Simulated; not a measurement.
**NaMoO2: single-point calculation (part 2 of 2)**

NaMoO2 (R-3m, 4 atoms in the cell); DFT, PBEsol+U, all-electron LAPW, scalar-relativistic, Ueff = 6 eV on Mo d, spin-polarised; 9×9×9 k-mesh, Fermi–Dirac smearing of 0.05 eV, collinear spins. The structure derives from a Materials Project entry. It belongs to a series of runs on one base structure; here: U = 6 eV on Mo d, LAPW.

Geometry of the input (Å; fractional positions):
```
1.6168  0.9334  5.2193
-1.6168  0.9334  5.2193
0.0000  -1.8669  5.2193
Na 0.5000  0.5000  0.5000
Mo 0.0000  0.0000  0.0000
O  0.2651  0.2651  0.2651
O  0.7349  0.7349  0.7349
```

### The program's output, continued
```
--- Forces (eV/Å), atoms counted from 1 ---
  atom   1  Na    -0.00000000     0.00000000    -0.00000000
  atom   2  Mo    -0.00000000     0.00000000     0.00000000
  atom   3  O      0.00000000    -0.00000000    -0.14125506
  atom   4  O     -0.00000000     0.00000000     0.14125506
  max |Σ_I F_I| component: 4.63e-18 eV/Å
--- Stress (GPa, compression-positive) ---
        2.223496       0.000000      -0.000000
        0.000000       2.223496       0.000000
       -0.000000       0.000000       2.990270
  P = ⅓ Tr σ = 2.4791 GPa (24.791 kbar)
--- Band table (eV; the first three rows and the last of 170) ---
  k-point 0 ↑: bands = ["-492.0585", "-492.0584", "-460.9965", "-363.9805", "-363.9805", "-363.9624", "-206.1998", "-206.1998", "-206.1846", "-206.1705", "-206.1705", "-50.1763", "-39.2256", "-24.3941", "-24.2029", "-24.2029", "-11.3845", "-11.2626", "-11.2626", "-7.2285", "-5.8147", "3.7180", "5.6526", "5.6526", "8.4571", "8.4571", "9.0501", "9.0840", "9.0840", "10.9313", "13.8592", "16.3468", "16.3468", "17.5291", "20.5565", "24.8152"]
  k-point 1 ↑: bands = ["-492.0585", "-492.0582", "-460.9963", "-363.9805", "-363.9805", "-363.9624", "-206.1998", "-206.1998", "-206.1846", "-206.1705", "-206.1705", "-50.1690", "-39.2239", "-24.3857", "-24.2488", "-24.2123", "-11.3797", "-11.2822", "-11.2661", "-7.0977", "-5.8625", "3.9346", "5.4411", "5.8586", "7.7991", "7.9214", "9.0145", "9.4317", "9.5629", "10.9637", "14.3732", "15.9115", "16.3213", "18.2613", "20.6407", "24.5520"]
  k-point 2 ↑: bands = ["-492.0585", "-492.0579", "-460.9960", "-363.9805", "-363.9805", "-363.9624", "-206.1998", "-206.1998", "-206.1846", "-206.1705", "-206.1705", "-50.1535", "-39.2193", "-24.3679", "-24.3572", "-24.2357", "-11.3673", "-11.3300", "-11.2750", "-6.7741", "-5.9734", "4.3868", "5.1019", "6.4290", "6.8886", "7.2708", "8.9517", "9.7442", "10.0020", "10.9018", "14.8339", "16.3063", "16.3290", "19.1523", "20.9442", "23.5520"]
  k-point 84 ↓: bands = ["-492.0352", "-492.0351", "-460.8026", "-363.7666", "-363.7666", "-363.7442", "-205.9676", "-205.9676", "-205.7994", "-205.7963", "-205.7963", "-48.4196", "-39.2167", "-22.4059", "-22.3939", "-22.3579", "-11.3939", "-11.2807", "-11.2659", "-6.7274", "-5.9232", "6.6615", "7.0289", "7.1059", "8.3698", "8.7522", "8.9746", "15.3631", "15.7223", "15.8262", "16.1536", "17.6737", "17.8091", "18.1466", "20.9385", "25.3120"]
Occupation matrices written to [file]
--- Löwdin populations: 4 sites ---
  site symbol       q [e]    m [muB]
     0     Na     10.2809     0.0113
     1     Mo     40.7927     2.8938
     2      O      8.8860     0.0349
     3      O      8.8860     0.0349
  spilling = 0.002238 (of n_electrons = 69.000000)
--- Occupation matrices: 1 shell (run DFT+U table (ortho-atomic); ε = 3.97e-3) ---
  Mo1 d_4D: site group D3d (-3m)
  Mo1 d_4D up     Tr n = 3.6116  λ = 0.315 0.315 0.991 0.996 0.996  [2× xz 0.29 Eg(1.00) | z2 1.00 A1g(1.00) | 2× x2-y2 0.29 Eg(1.00)]
  Mo1 d_4D dn     Tr n = 0.7695  λ = 0.088 0.095 0.095 0.246 0.246  [z2 1.00 A1g(1.00) | 2× x2-y2 0.27 Eg(1.00) | 2× xz 0.27 Eg(1.00)]
  Tr n, λ and their labels are of the run-group-symmetrised matrices; stabiliser: 12 of 24 elements of G0×{1,Θ} (closed), max defect 1.4e-15 at τ = 8.4e-4
```

### File occupations.tsv
```
# site	symbol	l	channel	k	occupation	cluster	real_ylm_label	real_ylm_weight	cubic_label	cubic_weight	pseudocubic_irrep	site_irrep	w_site_irrep	cell_site_irrep	w_cell_site_irrep
# projection_atom_Na: 1s2 2s2 2p6 3s1
# projection_atom_Mo: 1s2 2s2 2p6 3s2 3p6 3d10 4s2 4p6 4d5 5s1
# projection_atom_O: 1s2 2s2 2p4
# site_irrep/w_site_irrep = the cluster's dominant irrep under the shell's site group (Mulliken, in the setting of the per-shell frame z, x; double-valued rows on a spinor block under rep=spin_orbital) and its weight, the cluster's purity; - without a site group
# cell_site_irrep/w_cell_site_irrep = the same under the site's group on the run's cell, the crystal's operations that keep its lattice, with its own per-shell comment where it differs; - as there, and where that group is no smaller or either group is refused
# per-shell comment: orbit = the lowest-index site symmetry-equivalent to the shell's (equal orbit: frames transported one onto the other, site_irrep comparable row by row); site group = Schoenflies (Hermann-Mauguin) with its order |G| and the Cartesian reference frame z, x its Mulliken setting refers to; rep = the representation it acts by
# run-wide comments: labels = the matrices that occupation, Tr n and the labels are of; stabiliser = how many of the operations of the cell's group, counted once without and once with time reversal, leave the matrices, ahead of any post-hoc average, as they are within tolerance, on spinors without spin-orbit coupling up to a turn of all spins (closed: these form a group); max_defect = the most by which one of these changes a shell's matrix (Frobenius norm, both spins together: an unpolarised matrix counts once for each spin)
# basis = run DFT+U table (ortho-atomic)
# labels = run-group-symmetrised matrices
# epsilon = 3.973124e-3 provisional = false under_converged = false
# stabiliser = 12/24 closed max_defect = 1.426781e-15 tolerance = 8.428268e-4
# site 1 Mo l=2_4D: orbit=1, site group D3d (-3m), |G|=12, z=[0.000000, 0.000000, 1.000000], x=[1.000000, 0.000000, 0.000000], rep=spin
1	Mo	2_4D	up	0	0.314649	0	xz	0.2892	xz	0.2892	-	Eg	1.0000	-	-
1	Mo	2_4D	up	1	0.314649	0	xz	0.2892	xz	0.2892	-	Eg	1.0000	-	-
1	Mo	2_4D	up	2	0.991288	1	z2	1.0000	z2	1.0000	-	A1g	1.0000	-	-
1	Mo	2_4D	up	3	0.995514	2	x2-y2	0.2892	x2-y2	0.2892	-	Eg	1.0000	-	-
1	Mo	2_4D	up	4	0.995514	2	x2-y2	0.2892	x2-y2	0.2892	-	Eg	1.0000	-	-
# Tr n = 3.611613
1	Mo	2_4D	dn	0	0.087662	0	z2	1.0000	z2	1.0000	-	A1g	1.0000	-	-
1	Mo	2_4D	dn	1	0.095106	1	x2-y2	0.2706	x2-y2	0.2706	-	Eg	1.0000	-	-
1	Mo	2_4D	dn	2	0.095106	1	x2-y2	0.2706	x2-y2	0.2706	-	Eg	1.0000	-	-
1	Mo	2_4D	dn	3	0.245795	2	xz	0.2706	xz	0.2706	-	Eg	1.0000	-	-
1	Mo	2_4D	dn	4	0.245795	2	xz	0.2706	xz	0.2706	-	Eg	1.0000	-	-
# Tr n = 0.769465
```

### File populations.tsv
```
# site	symbol	l	j	q_up	q_dn
# orbitals = lowdin
# n_electrons = 69.000000
# spilling = 0.002238
# projection_atom_Na: 1s2 2s2 2p6 3s1
# projection_atom_Mo: 1s2 2s2 2p6 3s2 3p6 3d10 4s2 4p6 4d5 5s1
# projection_atom_O: 1s2 2s2 2p4
0	Na	0_1S	-	0.999915	0.999905
0	Na	0_2S	-	0.990865	0.989953
0	Na	0_3S	-	0.157837	0.147822
0	Na	1_2P	-	2.997447	2.997112
1	Mo	0_1S	-	0.999999	0.999998
1	Mo	0_2S	-	0.999938	0.999936
1	Mo	0_3S	-	0.998911	0.998883
1	Mo	0_4S	-	0.980101	0.979213
1	Mo	0_5S	-	0.257372	0.206985
1	Mo	1_2P	-	3.000000	3.000000
1	Mo	1_3P	-	2.999964	2.999963
1	Mo	1_4P	-	2.995362	2.994968
1	Mo	2_3D	-	4.999992	4.999990
1	Mo	2_4D	-	3.611613	0.769465
2	O	0_1S	-	0.999226	0.999187
2	O	0_2S	-	0.881385	0.881850
2	O	1_2P	-	2.579865	2.544521
3	O	0_1S	-	0.999226	0.999187
3	O	0_2S	-	0.881385	0.881850
3	O	1_2P	-	2.579865	2.544521
```

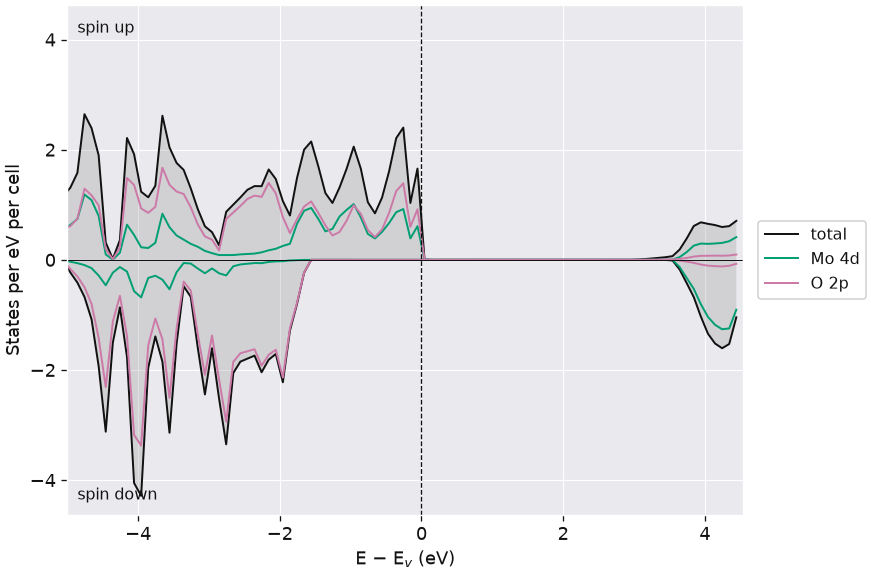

Density of states (projected on atomic shells), with energies from the valence-band top. There is a gap of 2.87 eV on the k-point mesh.

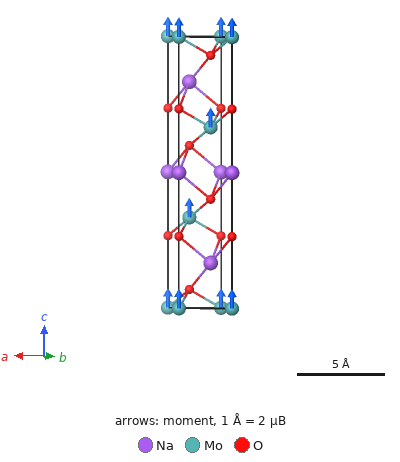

Magnetic moments of the sites as blue arrows (ball-and-stick view of the cell 3 times as large as that of the calculation, set on its symmetry axes, seen at an oblique angle); small moments hardly show. The run is collinear, so the axis drawn is arbitrary. Site moments: Mo2 (2.27 μB). They are counted near the atoms and needn't add up to the moment of the cell. Atoms are counted from 1 in the order of the input.

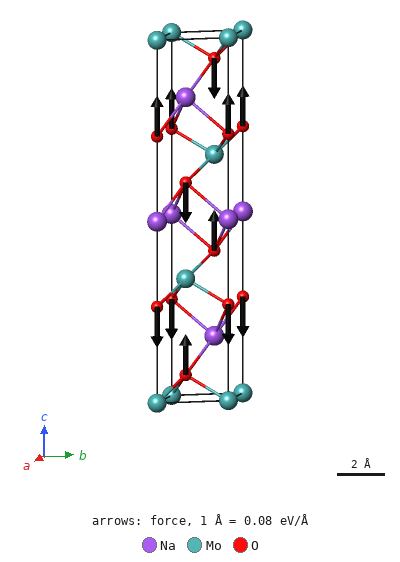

Forces on the atoms as black arrows (ball-and-stick view of the cell 3 times as large as that of the calculation, set on its symmetry axes, seen slightly off an axis). The largest act on O3, O4 (0.14 eV/Å). Atoms are counted from 1 in the order of the input and aren't labelled in the picture. The geometry is not a stationary point of this energy.

### Summary

```tsv
quantity	value
outcome	converged
space group (tolerance 0.01 Å)	R-3m (166)
electrons in bands (core shells apart)	57
free energy	−118609.5525 eV
Fermi energy	12.529 eV
gap on the k-point mesh	2.87 eV
net moment of the cell	3.00 μB
integrated absolute moment	3.04 μB
pressure	2.48 GPa
largest force (length of the vector)	0.141 eV/Å
wall time	1.8 min (CPU time 3.5 min)
peak memory	2.1 GiB
```

Hardware used: 2 threads of Arm Neoverse V2. The host was shared, and the program was a development build.
